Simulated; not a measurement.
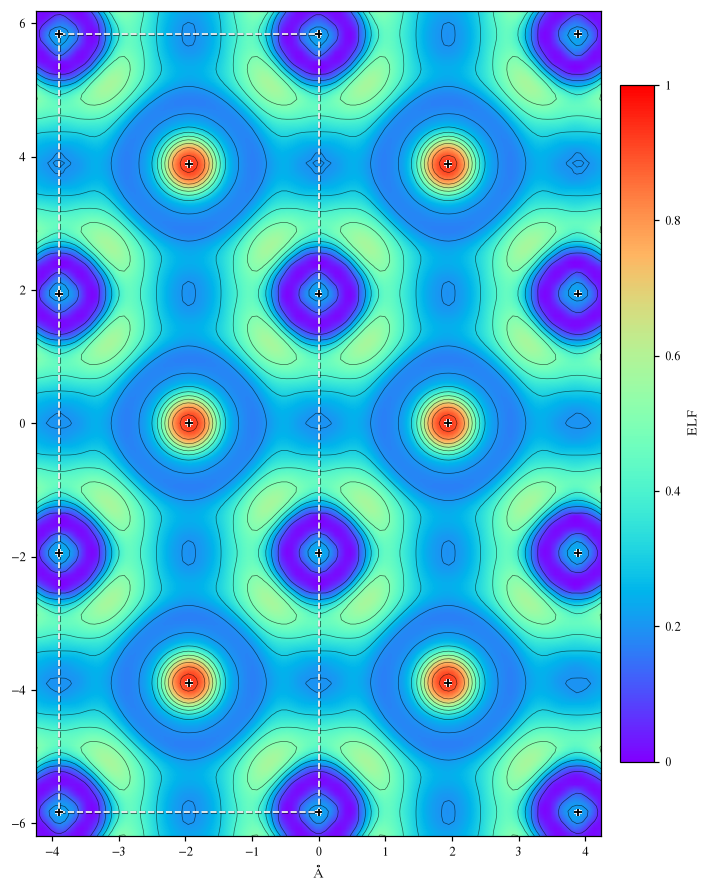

The electron localisation function on a plane through atoms (crosses mark nuclei in the plane).

Computed with DFT PBEsol, scalar-relativistic, plane waves, PAW.

Candidates:
A. GeSe (slab), a = 3.85 Å, b = 4.27 Å, c = 39.22 Å, α = 90.00°, β = 90.00°, γ = 90.00°. 
B. CoO, a = 3.13 Å, b = 3.13 Å, c = 14.82 Å, α = 90.00°, β = 90.00°, γ = 120.00°. Space group R3m; a cell that goes back to a database of computed crystals (as listed there, or changed since), not necessarily the ambient phase; spin-polarised.
C. Al₃Cu, a = 3.89 Å, b = 3.89 Å, c = 11.68 Å, α = 90.00°, β = 90.00°, γ = 90.00°. Space group Pm-3m; a cell that goes back to a database of computed crystals (as listed there, or changed since), not necessarily the ambient phase; computed without spin polarisation.

### Which candidate gave the map?

Candidate C: Al₃Cu on the (100) plane of the calculation cell, which holds Al and Cu. Al–Cu (2.75 Å): the ELF is about 0.40 at the midpoint.

Wall time of the runs: PBEsol single point (12 atoms), 34 s; PBEsol cell relaxation (4 atoms), 8.2 min; PBEsol relaxation (20 atoms), 23 min. They ran on 2 threads of Arm Neoverse V2. The times give a sense of scale, and aren't a controlled comparison. The hosts were shared with other jobs. The program was a development build.
